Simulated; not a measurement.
**Ti: 5 runs along one coordinate**

System: Ti (1 atom in the cell).
Method: DFT r2SCAN, scalar-relativistic, plane waves, PAW, no spin polarisation.

The 5 runs differ only in the geometry, by a strain of the cell at fixed fractional positions. Against run 3, the strain is εxx = η and εyy = η. The structure derives from an entry of the Crystallography Open Database.

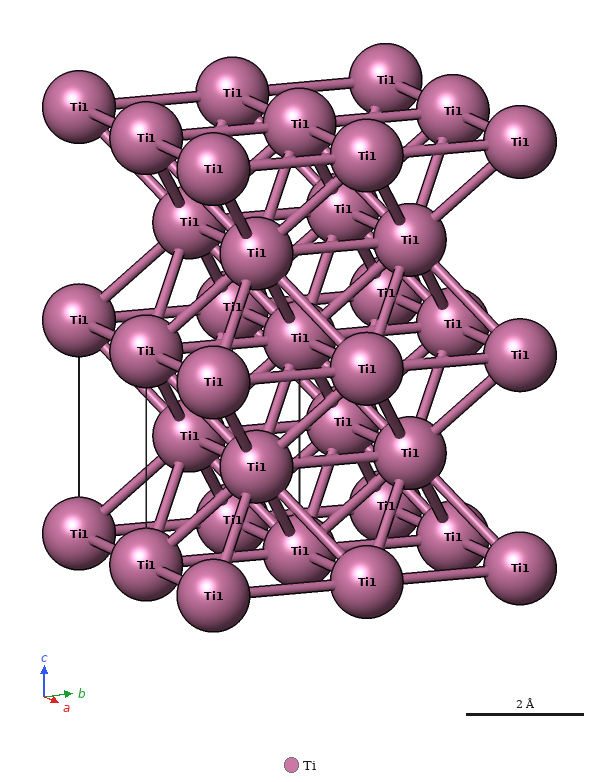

Figure 1. The structure of run 3 (ball-and-stick view of the cell 2 times as large as that of the calculation, set on its symmetry axes, repeated 2 × 2 × 2, seen slightly off an axis; atoms are numbered from 1 in the order of the input). An atom can appear more than once, as a periodic image.

### Input of run 3
```yaml
crystal:
  lattice:
    - [0.0, 2.03, 1.8676]
    - [2.03, 0.0, 1.8676]
    - [2.03, 2.03, 0.0]
  atoms:
    - { symbol: Ti, position: [0.0, 0.0, 0.0] }
basis:
  ecutwfc: 500
kpoints:
  mp_grid: { grid: [20, 20, 20] }
hamiltonian:
  xc: r2scan
scf:
  occupations: { method: gaussian, width: 0.15 }
output:
  forces: true
  stress: true
  eigenvalues: true
```

Command:
```bash
dft run input.yaml --threads 1 --pin off --max-ram 2560MiB --backend cpu --events-out ev --progress --plain --runs-dir out
```

Lattice vectors (Å) and fractional positions of run 3:
```
   0.000000    2.030000    1.867600
   2.030000    0.000000    1.867600
   2.030000    2.030000    0.000000
Ti  0.000000  0.000000  0.000000
```

Run 2 differs from it as follows:
```diff
-    - [0.0, 2.03, 1.8676]
-    - [2.03, 0.0, 1.8676]
-    - [2.03, 2.03, 0.0]
+    - [0.0, 1.9488, 1.8676]
+    - [1.9488, 0.0, 1.8676]
+    - [1.9488, 1.9488, 0.0]
```

### Results, with one run withheld

```tsv
run	strain parameter η (%)	free energy per atom, from the lowest run given (meV)	pressure (GPa)
1	−8.0000	529.88	50.06
2	−4.0000	?	?
3	0.0000	72.31	16.16
4	4.0000	0.00	4.83
5	8.0000	7.43	−3.78
```

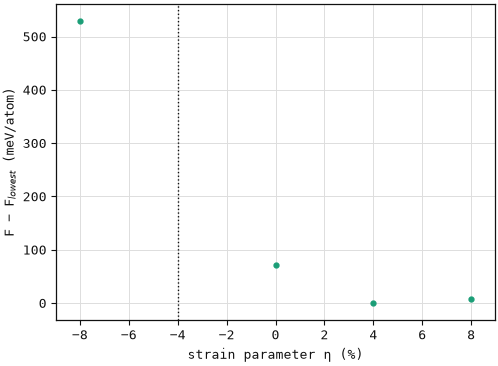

Figure 2. Free energy per atom of the runs given; the dotted line marks run 2.

Estimate the energy of run 2 from the others.

A quadratic polynomial in the coordinate, fitted to the 4 runs given, misses them by at most 5.36 meV per atom. With x = η − 1.0000, it reads F = 46.862 − 26.455 x + 3.0155 x² (meV per atom). At run 2 it gives 254.52 meV per atom, and the run itself gives 242.19. The fit has its minimum at η = 5.3865 %.

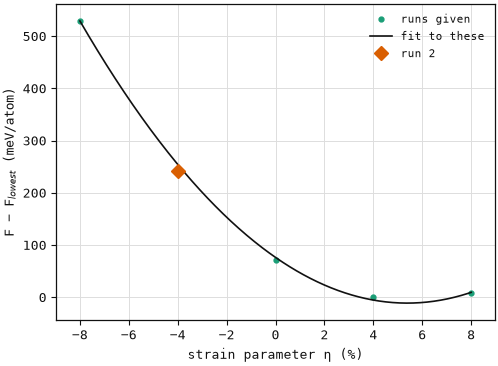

Figure 3. The fit and the withheld run.

### Output, shortened to warnings, some set-up lines, iterations and results (run 2)
```
Basis set: ecut = 500 eV, 339 PW (Γ), exchange–correlation on 80×80×96 points (64 copies of the dense FFT grid, shifted against one another)
Symmetry: 16 space group operations
k-points: 641 of 8000
Initial density: superposition of atomic densities (neutral atoms: chi_scale 0, normalization atom), corrected by the library's trained network
[...]
SCF iter   1: F=—  HF=-2503.985653 eV  |F-HF|=—  |Δ(HF+E_count)|=         —  Δρ=1.38e-2  dr2=2.20e-2  dr2_τ=1.83e-2  ethr=1.77e-3  ⟨swp⟩=4.6  Hψ=33901  notcnv=0
SCF iter   2: F=—  HF=-2504.037556 eV  |F-HF|=—  |Δ(HF+E_count)|=   5.19e-2  Δρ=4.05e-3  dr2=1.00e-3  dr2_τ=4.50e-4  ethr=1.83e-4  ⟨swp⟩=2.8  Hψ=17458  notcnv=0  defer=10
SCF iter   3: F=—  HF=-2504.038051 eV  |F-HF|=—  |Δ(HF+E_count)|=   4.95e-4  Δρ=2.02e-3  dr2=1.91e-4  dr2_τ=5.69e-5  ethr=8.37e-6  ⟨swp⟩=2.3  Hψ=8519  notcnv=0  defer=10
SCF iter   4: F=—  HF=-2504.038526 eV  |F-HF|=—  |Δ(HF+E_count)|=   4.75e-4  Δρ=1.01e-4  dr2=7.16e-7  dr2_τ=2.54e-7  ethr=1.59e-6  ⟨swp⟩=2.0  Hψ=9758  notcnv=0  defer=10
SCF iter   5: F=—  HF=-2504.038530 eV  |F-HF|=—  |Δ(HF+E_count)|=   3.46e-6  Δρ=2.11e-5  dr2=3.65e-8  dr2_τ=3.34e-9  ethr=5.97e-9  ⟨swp⟩=2.0  Hψ=9953  notcnv=0  defer=10
SCF iter   6: F=-2504.038530 eV  HF=-2504.038530 eV  |F-HF|=3.14e-10  |Δ(HF+E_count)|=   3.66e-8  Δρ=2.93e-6  dr2=7.17e-10  dr2_τ=4.74e-11  ethr=3.04e-10  ⟨swp⟩=2.0  Hψ=20078 …
SCF 1 converged in 6 iterations: F = -2504.038530 eV  dr2 = 7.17e-10
SCF converged after 6 iterations
Free energy (F): -2504.038530 eV
Harris-Foulkes:  -2504.038530 eV  (|F-HF|=3.14e-10)
Internal energy: -2504.024593 eV  (E = F + TS)
E sigma→0 (E₀):  -2504.031561 eV
Entropy (-TS):   -0.013936 eV (-13.936 meV/atom)
Fermi energy:    16.769776 eV
--- Per-component energies (eV) ---
  E_band       = -125.892882
  E_kinetic    = 278.846179
  E_local      = -697.991864  (includes V_loc(G=0)·N_el)
  E_nonlocal   = 8.328153
  E_hartree    = 296.628919
  E_xc         = -94.572376
  E_vxc        = -135.405668  (∫ρ·V_xc dr)
  E_paw        = -1058.022839  (= ΣΔE_a)
  E_vpaw       = -182.277662  (= ΣTr[D̂ρ^β])
  E_aug_tail   = 0.000102  (compensation charges beyond the density's cutoff)
  E_vtau       = 9.350894  (kinetic-family band-sum trace: ∫τ·v_τ [+ j·A + Jᵃ·Aᵃ] dr)
  E_ewald      = -1236.987411
  E_core_change = -0.253457  (= ΣΔE_core)
  E_smearing   = -0.013936  (= −TS)
  E_closure    = 0.000000  (closes the sum)
  Σ components = -2504.038530   (vs F -2504.038530, Δ=0.00e0)
--- Forces (eV/Å), atoms counted from 1 ---
  atom   1  Ti    -0.00000000    -0.00000000     0.00000000
  max |Σ_I F_I| component: 4.93e-32 eV/Å
--- Stress (GPa, compression-positive) ---
       30.541172       0.000000       0.000000
        0.000000      30.541172       0.000000
        0.000000       0.000000      31.689682
  P = ⅓ Tr σ = 30.9240 GPa (309.240 kbar)
```

Cost: 5 timed runs behind this (r2SCAN single point) took 4.4 to 15 s of wall time each (median 14 s), on one thread of Arm Neoverse V1. The hosts were shared, so the times are rough. The program was a development build.
